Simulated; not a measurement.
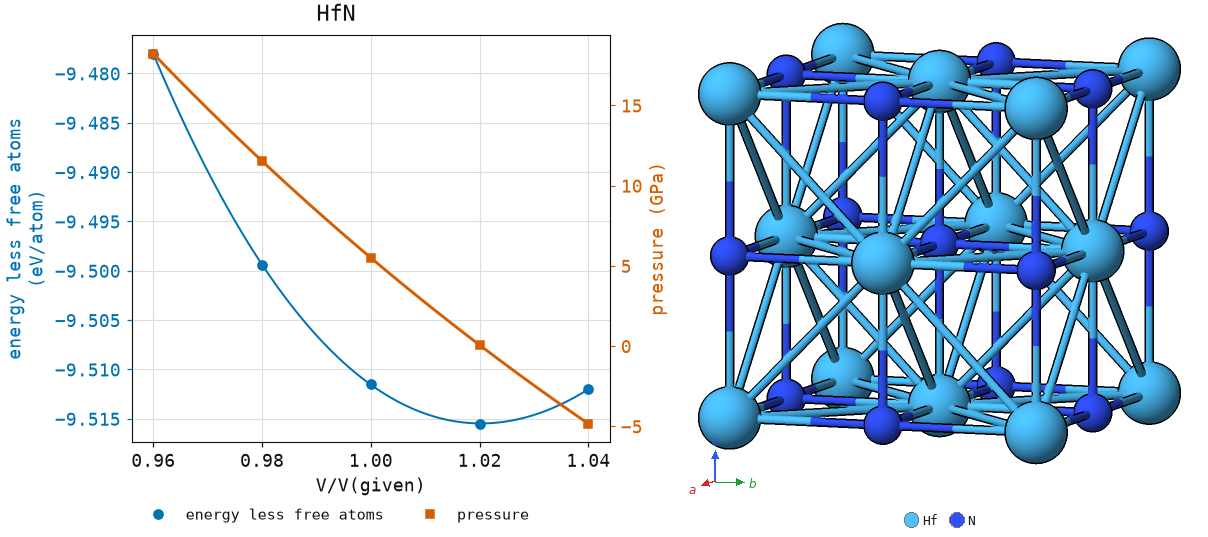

Plotted: energy less free atoms and pressure against V/V(given) for HfN, space group Fm-3m (No. 225). The conventional cell is drawn beside the plot.

Cell as given: a = 3.195 Å, b = 3.195 Å, c = 3.195 Å, α = 60.00°, β = 60.00°, γ = 60.00°; 2 atoms.

Method: periodic Kohn-Sham DFT of a crystal at fixed atoms, scaled to the stated factor times the given cell; pressure positive in compression, energy less spherical unpolarised free atoms. Level: PBE.

- method: all-electron LAPW
- relativity: scalar
- k mesh: 10×10×10
- occupations: Fermi–Dirac
- smearing width: 0.03 eV
- basis error target: 1 (meV/atom)
- nucleus: Gaussian

V(given) is 11.53 Å³/atom.

Q: How stiff is the solid, and where is its volume at rest?

A: A third-order Birch–Murnaghan fit gives V0 = 11.76 Å³/atom, B0 = 261 GPa and B′ = 4.6.

Q: Read off the course of the pressure.

A: It falls from 18.2 GPa at V/V(given) 0.96 to −4.8 GPa at 1.04, and changes sign near 1.02.

Limits of the calculation: no spin-orbit coupling on heavy atoms.

Run times: 4 timed runs behind this (inputs of 2 atoms) took 9.4 to 14 s of wall time each, on one thread (processor not recorded). The program was a development build.
